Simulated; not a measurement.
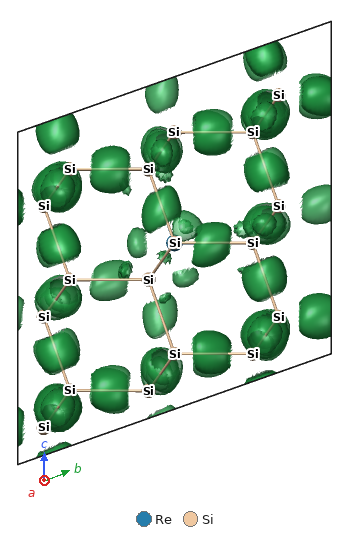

Re on a silicon site in Si (54-site supercell, charge +1 at the neutral defect's positions). Change of density from the neutral defect, for each electron removed, positive where density is lost: green surfaces at +0.002, none at −0.002 1/Å³, in the supercell (defect at the centre) seen along the a axis (the regions close to the nuclei are left out). Cores are masked to 0.9 Å (Re) and 0.8 Å (Si).

Host space group Fd-3m; k mesh 1×1×1 (Γ alone, too coarse to place levels well against the band edges), Gaussian smearing of 0.05 eV; spin-polarised; the charge is compensated by a uniform background, with no correction for the cell's size. The defect started at one place with small seeded moments; other sites and spin states weren't tried.

Theory: DFT PBE, scalar-relativistic, plane waves, PAW.

The plotted fields are those of the smooth pseudo-waves, so they aren't physical inside the PAW spheres.

Q: Where does the charge come from or go?

A: The map is the change of the whole density, so it holds the host's screening as well as the carrier: under 10 % of it stands above the even share that like atoms far from the site hold, and about 10 % lies on the five atoms within 2.4 Å of the site, out of 54.
Shares are sums over atomic cells sized by the Bader volumes.
The moment goes from 0.0 to 0.2 μB; a value that isn't whole means levels partly filled, by the smearing or over the k-points.
The charged cell has no gap at its Fermi level and the moment changes by less than the charge: the charge is exchanged largely with partly filled bands or levels, so in this small cell it isn't a clean charge state of the defect, whatever the isolated defect does.
The neutral cell has no gap at its Fermi level: its highest electrons sit in a partly filled band, so moments needn't be whole; PBE's narrow gaps, its spreading of carriers and the small cell can add to this.

Run times: 6.8 min (charged defect), 6 s (perfect supercell) and 7.9 min (neutral defect), on 4 threads of Arm Neoverse N1, with other jobs on the host.
